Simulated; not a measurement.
# Pt (P6_3/mmc): a series of runs

Runs on Pt. Level: PBEsol. Tasks: band structure, phonons, elastic constants.

Program: an electronic-structure code. These are calculated values, not measurements. Logs are shortened: lines on timing, memory, paths and dates and some standing lists are left out, and cuts for length are marked.

**1. The crystal as given**

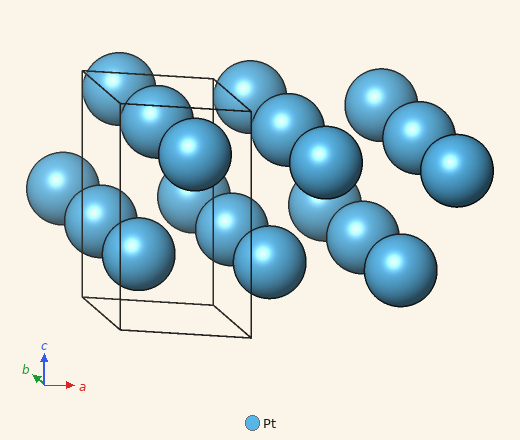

The structure, seen slightly off an axis (platinum blue).

This isn't the form of Pt at room conditions, which is fcc.

**2. Band structure, PBEsol, spin-orbit coupling, no magnetisation**

File input.yaml:

```yaml
crystal:
  lattice:
    - [2.7606656158, 0.0, 0.0]
    - [-1.3803328079, 2.3908065546, 0.0]
    - [0.0, 0.0, 4.792134]
  atoms:
    - { symbol: Pt, position: [0.3333333333, 0.6666666667, 0.25] }
    - { symbol: Pt, position: [0.6666666667, 0.3333333333, 0.75] }
hamiltonian:
  xc: pbesol
  pseudopotentials: { kind: paw_fr }
magnetization:
  noncollinear: true
  spin_orbit: true
kpoints:
  mp_grid: { grid: [11, 11, 6] }
  band_path:
    path:
      - [[0.0, 0.0, 0.0], [0.5, 0.0, 0.0], [0.3333333333, 0.3333333333, 0.0], [0.0, 0.0, 0.0], [0.0, 0.0, 0.5], [0.5, 0.0, 0.5], [0.3333333333, 0.3333333333, 0.5], [0.0, 0.0, 0.5]]
      - [[0.5, 0.0, 0.5], [0.5, 0.0, 0.0]]
      - [[0.3333333333, 0.3333333333, 0.0], [0.3333333333, 0.3333333333, 0.5]]
    npoints: 14
scf:
  occupations: { method: fermi_dirac, width: 0.05 }
  n_extra_bands: 6
output:
  forces: true
  stress: true
  eigenvalues: true
  fatbands: false
```

Potentials or basis: built-in PAW.

Launch:

```sh
$ dft run input.yaml --threads 2 --pin off --max-ram 5632MiB --backend cpu --events-out ev --progress --plain --runs-dir out
```

Log:

```text
Warning: RAYON_NUM_THREADS=2 ignored (pool sized by the plan → 2); use --threads N
scf.n_extra_bands = 6 over 36 filled bands (N_el = 36.0): the run solves 42 bands
Engine: dft, aarch64-unknown-linux-gnu
Pseudopotentials: kind: paw_fr
Pseudopotential: Pt, paw_fr, valence charge 18, recommended cutoff 420 eV (normal), Pt.paw#standard-fr
Functional definition: PBEsol
  exchange = pbesol_x
  correlation = pbesol_c
non-collinear run that drives no moment, with spin-orbit: no starting moment large enough to seed its density (crystal.atoms[].spin), no starting occupations that ask for one, no magnetisation constraint and no magnetic field, so the semilocal B_xc is pinned to zero
Crystal: 2 atoms, lattice volume = 31.629 Å³
Basis set: ecut = 420 eV, 623 PW (Γ), exchange–correlation on 40×40×72 points (8 copies of the dense FFT grid, shifted against one another)
Bands: 42, of which v1, the nominal top of the filled ones, is band 36 counted from 1 (35 counted from 0)
Symmetry: 24 space group operations + 24 with time reversal
Magnetic group: BNS 194.264 (UNI 1494), of the structure as read, at distance tolerance 3.2e-5 Å
k-points: 64 of 726
Projection manifold: j_resolved (fully-relativistic pseudo-atomic orbitals)
Non-local potential: Pt, projectors of the file, l = 0: 3, l = 1: 4, l = 2: 4, l = 3: 2
PAW form: soft (Blöchl's): semilocal exchange-correlation on the pseudo side does not see the compensation charge
PAW frozen core: Pt, regenerated for the run's functional, and the local potential with it (the file was generated under x = pbe(κ = 0.804, μ = 0.2195149727645171), c = pbe(β = 0.06672455060314922))
PAW one-centre angular grid: Pt, 590 points (default); XC on 64 Gauss nodes
Initial density: superposition of atomic densities (chi_scale 0.1, normalization cell)
Initial wavefunctions: pseudopotential atomic-orbital guess
Functional: x = pbesol(κ = 0.804, μ = 0.12345679012345678), c = pbesol(β = 0.046)
SCF iter   1: F=—  HF=-24836.280242 eV  |F-HF|=—  |Δ(HF+E_count)|=         —  Δρ=9.18e-2  dr2=2.61e0  dr2_m=0.00e0 (ungated)  ethr=3.10e-3  |M|=0.00e0 ∫|m|=0.00e0 μB  |m|>n=0.0e0 m-floor=0.0e0 τ_xc=0.0e0  β_m=0.30  ⟨swp⟩=6.9  Hψ=5763  notcnv=0
preconditioner: auto → Kerker (q_TF=auto, 2.788 Å⁻¹)  [metal: Δε(μ)=0.020 eV  Ē_g=7.339 eV  σ=0.050 eV  W_gap=0.10  n_scr=10 (ndim 8)  ℏωp=29.5 eV  f_vac=0.000  D(μ)=3.70/eV (n_scr^D=42)]
spin=Noncollinear: Kerker preconditioning applied to the charge; magnetization (m_x, m_y, m_z) channels mix plain (no charge-response kernel on spin).
SCF iter   2: F=—  HF=-24835.789112 eV  |F-HF|=—  |Δ(HF+E_count)|=   4.91e-1  Δρ=6.22e-2  dr2=1.18e0  dr2_m=0.00e0 (ungated)  ethr=3.10e-3  |M|=0.00e0 ∫|m|=0.00e0 μB  |m|>n=0.0e0 m-floor=0.0e0 τ_xc=0.0e0  β_m=0.59  ⟨swp⟩=2.0  Hψ=1722  notcnv=0  defer=36
SCF iter   3: F=—  HF=-24835.413142 eV  |F-HF|=—  |Δ(HF+E_count)|=   3.76e-1  Δρ=1.06e-2  dr2=1.46e-2  dr2_m=0.00e0 (ungated)  ethr=3.10e-3  |M|=0.00e0 ∫|m|=0.00e0 μB  |m|>n=0.0e0 m-floor=0.0e0 τ_xc=0.0e0  β_m=0.80  ⟨swp⟩=2.0  Hψ=2111  notcnv=0  defer=36
SCF iter   4: F=—  HF=-24835.416889 eV  |F-HF|=—  |Δ(HF+E_count)|=   3.75e-3  Δρ=3.70e-3  dr2=4.80e-3  dr2_m=0.00e0 (ungated)  ethr=4.05e-5  |M|=0.00e0 ∫|m|=0.00e0 μB  |m|>n=0.0e0 m-floor=0.0e0 τ_xc=0.0e0  β_m=0.85  ⟨swp⟩=2.0  Hψ=2797  notcnv=0  defer=38
SCF iter   5: F=—  HF=-24835.415470 eV  |F-HF|=—  |Δ(HF+E_count)|=   1.42e-3  Δρ=5.25e-4  dr2=9.47e-5  dr2_m=0.00e0 (ungated)  ethr=1.33e-5  |M|=0.00e0 ∫|m|=0.00e0 μB  |m|>n=0.0e0 m-floor=0.0e0 τ_xc=0.0e0  β_m=0.92  ⟨swp⟩=2.0  Hψ=1905  notcnv=0  defer=38
SCF iter   6: F=—  HF=-24835.415454 eV  |F-HF|=—  |Δ(HF+E_count)|=   1.59e-5  Δρ=9.16e-5  dr2=2.61e-6  dr2_m=0.00e0 (ungated)  ethr=2.63e-7  |M|=0.00e0 ∫|m|=0.00e0 μB  |m|>n=0.0e0 m-floor=0.0e0 τ_xc=0.0e0  β_m=0.96  ⟨swp⟩=2.0  Hψ=1868  notcnv=0  defer=38
SCF iter   7: F=-24835.415454 eV  HF=-24835.415454 eV  |F-HF|=1.83e-8  |Δ(HF+E_count)|=   1.46e-7  Δρ=1.77e-5  dr2=7.29e-8  dr2_m=0.00e0 (ungated)  ethr=2.78e-10  |M|=0.00e0 ∫|m|=0.00e0 μB  |m|>n=0.0e0 m-floor=0.0e0 τ_xc=0.0e0  ⟨swp⟩=4.9  Hψ=5589  notcnv=0
SCF 1 converged in 7 iterations: F = -24835.415454 eV  dr2 = 7.29e-8
NSCF: frozen V_eff on 129 k-points
SCF converged after 7 iterations
Magnetization: |M| = 0.0000 μB,  M = (+0.0000, +0.0000, +0.0000) μB
Absolute magnetization: 0.0000 μB (∫|m|)
  site 0: m = (+0.0000, +0.0000, +0.0000) μB, |m| = 0.0000 μB  (R = 1.14 Å)
  site 1: m = (+0.0000, +0.0000, +0.0000) μB, |m| = 0.0000 μB  (R = 1.14 Å)
Free energy (F): -24835.415454 eV
Harris-Foulkes:  -24835.415454 eV  (|F-HF|=1.83e-8)
Internal energy: -24835.383277 eV  (E = F + TS)
E sigma→0 (E₀):  -24835.399365 eV
Entropy (-TS):   -0.032178 eV (-16.089 meV/atom)
Fermi energy:    21.902498 eV
--- Per-component energies (eV) ---
  E_band       = -317.990821
  E_kinetic    = 1271.975959
  E_local      = -3046.158320  (includes V_loc(G=0)·N_el)
  E_nonlocal   = 382.574103
  E_hartree    = 1124.381872
  E_xc         = -519.614037
  E_vxc        = -603.505880  (∫ρ·V_xc dr)
  E_paw        = -18683.736897  (= ΣΔE_a)
  E_vpaw       = -571.633980  (= ΣTr[D̂ρ^β])
  E_aug_tail   = 0.000317  (compensation charges beyond the density's cutoff)
  E_ewald      = -5365.390779
  E_core_change = 0.584505  (= ΣΔE_core)
  E_smearing   = -0.032178  (= −TS)
  E_closure    = -0.000000  (closes the sum)
  Σ components = -24835.415454   (vs F -24835.415454, Δ=0.00e0)
--- Forces (eV/Å), atoms counted from 1 ---
  atom   1  Pt     0.00000000    -0.00000000     0.00000000
  atom   2  Pt     0.00000000     0.00000000    -0.00000000
  max |Σ_I F_I| component: 0.00e0 eV/Å
--- Stress (GPa, compression-positive) ---
       -9.727270       0.000000      -0.000000
        0.000000      -9.727270      -0.000000
       -0.000000      -0.000000     -11.149886
  P = ⅓ Tr σ = -10.2015 GPa (-102.015 kbar)
--- Band table (eV; the first three rows and the last of 64) ---
  k-point 0: bands = ["-76.3774", "-76.3774", "-76.3582", "-76.3582", "-41.6868", "-41.6868", "-41.6209", "-41.6209", "-26.7309", "-26.7309", "-26.5226", "-26.5226", "-26.4710", "-26.4710", "-26.4227", "-26.4227", "12.0295", "12.0295", "14.6566", "14.6566", "17.6106", "17.6106", "17.7427", "17.7427", "18.0258", "18.0258", "18.8934", "18.8934", "19.2807", "19.2807", "19.9009", "19.9009", "20.4350", "20.4350", "20.8722", "20.8722", "21.1904", "21.1904", "21.9967", "21.9967", "26.5219", "26.5219"]
  k-point 1: bands = ["-76.3761", "-76.3761", "-76.3595", "-76.3595", "-41.6824", "-41.6824", "-41.6253", "-41.6253", "-26.7107", "-26.7107", "-26.5191", "-26.5191", "-26.4745", "-26.4745", "-26.4439", "-26.4439", "12.2635", "12.2635", "14.6179", "14.6179", "17.5628", "17.5628", "17.7292", "17.7292", "17.9849", "17.9849", "18.8412", "18.8412", "19.1763", "19.1763", "19.8716", "19.8716", "20.0811", "20.0811", "20.5746", "20.5746", "21.2750", "21.2750", "21.9311", "21.9311", "27.8641", "27.8641"]
  k-point 2: bands = ["-76.3726", "-76.3726", "-76.3630", "-76.3630", "-41.6703", "-41.6703", "-41.6374", "-41.6374", "-26.6553", "-26.6553", "-26.5097", "-26.5097", "-26.5013", "-26.5013", "-26.4840", "-26.4840", "12.9101", "12.9101", "14.3869", "14.3869", "17.4923", "17.4923", "17.7256", "17.7256", "17.8832", "17.8832", "18.3994", "18.3994", "18.7927", "18.7927", "19.0389", "19.0389", "20.4779", "20.4779", "20.9305", "20.9305", "21.1739", "21.1739", "21.7186", "21.7186", "30.6022", "30.6022"]
  k-point 63: bands = ["-76.3411", "-76.3411", "-76.3411", "-76.3411", "-41.7351", "-41.7351", "-41.7348", "-41.7348", "-26.8785", "-26.8785", "-26.8427", "-26.8427", "-26.6378", "-26.6378", "-26.6026", "-26.6026", "16.3552", "16.3552", "16.4911", "16.4911", "17.1679", "17.1679", "17.2062", "17.2062", "17.9814", "17.9814", "18.2316", "18.2316", "19.2503", "19.2503", "19.9012", "19.9012", "21.6131", "21.6131", "21.7931", "21.7931", "27.4624", "27.4624", "27.4635", "27.4635", "28.4520", "28.4520"]
```

bands.tsv:

```text
[... 143 lines left out ...]
```

Run time: 17 s. Hardware: 2 threads of Arm Neoverse V2, shared host; peak memory 0.45 GiB.

What came out:

* Free energy: -24835.4155 eV
* Pressure: -10.2 GPa
* Band gap on the k mesh: none (metal or under the smearing width)

Stress tensor (GPa, compression positive):
```
 -9.73   0.00   0.00
  0.00  -9.73   0.00
  0.00   0.00 -11.15
```

Levels at the corners of the path, in eV from the Fermi level:
```
point  band 32  band 33  band 34  band 35  band 36  band 37  band 38  band 39  band 40  band 41
    Γ    -2.00    -1.47    -1.47    -1.03    -1.03    -0.71    -0.71     0.09     0.09     4.62
    M    -0.24     0.24     0.24     0.52     0.52     2.20     2.20     3.59     3.59     6.74
    K    -1.11    -0.72    -0.72    -0.55    -0.55     4.27     4.27     4.28     4.28     5.65
    Γ    -2.00    -1.47    -1.47    -1.03    -1.03    -0.71    -0.71     0.09     0.09     4.62
    A    -3.05    -1.01    -1.01    -1.01    -1.01    -0.54    -0.54    -0.54    -0.54    11.61
    L    -0.96     0.36     0.36     0.36     0.36     1.50     1.50     1.50     1.50     6.35
    H    -2.07    -0.33    -0.33    -0.13    -0.13     6.18     6.18     6.34     6.34     6.43
    A    -3.05    -1.01    -1.01    -1.01    -1.01    -0.54    -0.54    -0.54    -0.54    11.61
    L    -0.96     0.36     0.36     0.36     0.36     1.50     1.50     1.50     1.50     6.35
    M    -0.24     0.24     0.24     0.52     0.52     2.20     2.20     3.59     3.59     6.74
    K    -1.11    -0.72    -0.72    -0.55    -0.55     4.27     4.27     4.28     4.28     5.65
    H    -2.07    -0.33    -0.33    -0.13    -0.13     6.18     6.18     6.34     6.34     6.43
```

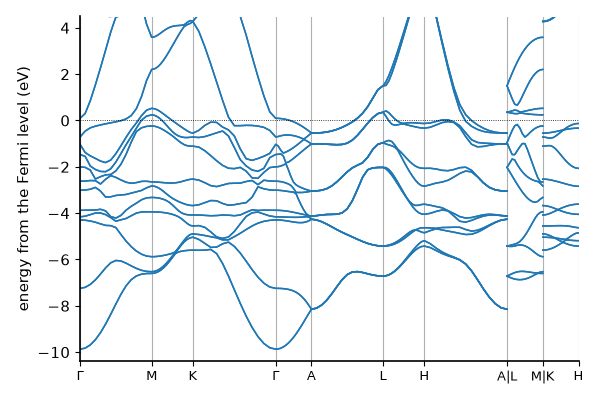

Bands along the path. Deeper bands lie below the picture.

[end of part 1 of 2]
